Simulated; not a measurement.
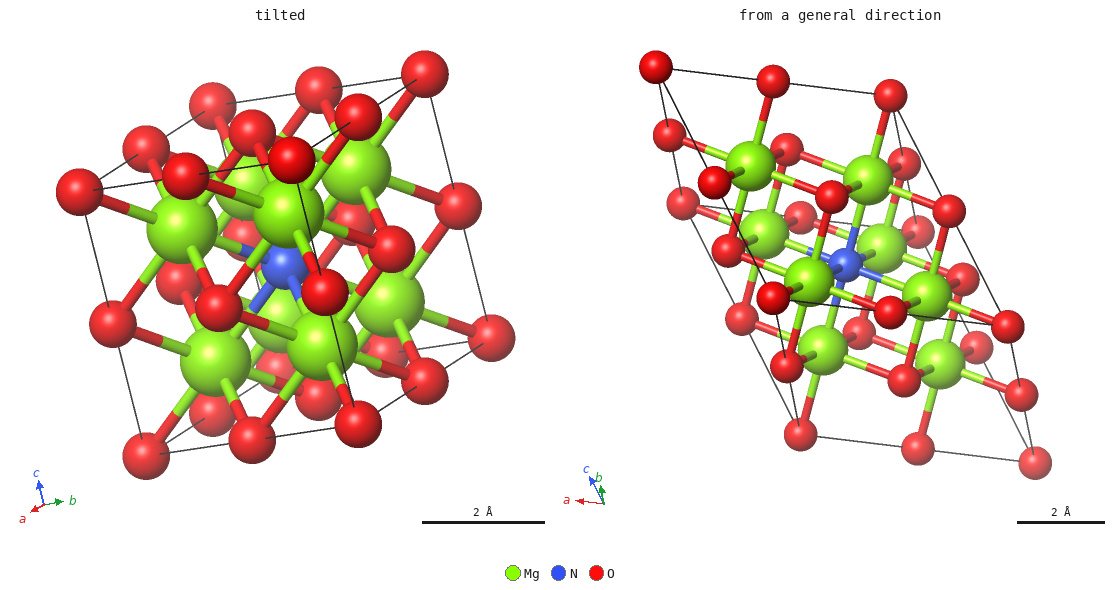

We look at a ball-and-stick model of the crystal slightly off an axis and from a general direction. The frame is the supercell; atoms at its boundary are shown with their periodic copies. The host is MgO, in a cell of 16 sites, and the cell is neutral.

Which defect is modelled here, and what are its neighbours?

Answer. Nitrogen on an oxygen site (a substitutional impurity). It is bonded to six Mg in an octahedral arrangement at about 2.1 Å.

Theory: DFT PBE, scalar-relativistic, plane waves, PAW. Numerical settings: an energy cutoff of 420 eV, k-grid 2×2×2, Gaussian smearing of 0.01 eV, collinear spins.

Does a spin moment come with the defect?

Answer. Yes, a net moment of 1.0 μB per cell in this solution.

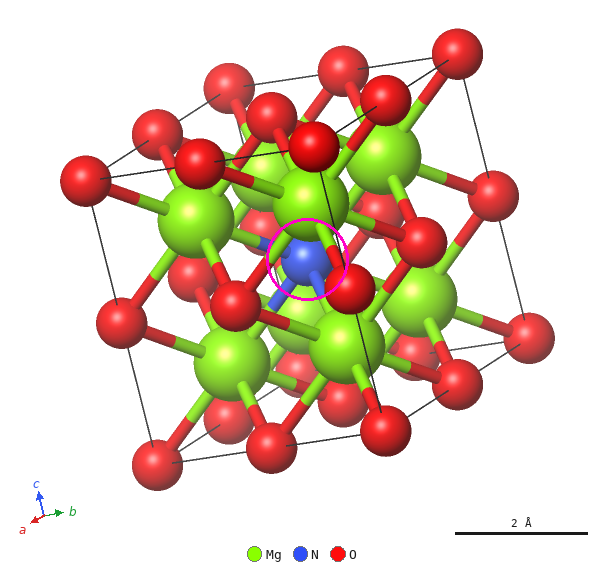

The same cell with a ring at the defect's site.

The atoms were relaxed in the host's cell with DFT PBE, scalar-relativistic, plane waves, PAW.

The PBE relaxation behind this (16 atoms in its input) took 26 s of wall time on 4 threads of Intel Xeon at 2.5 GHz (Skylake/Cascade Lake), with a peak memory of 0.55 GiB. The machine was shared, so the time is rough. The program was a development build.
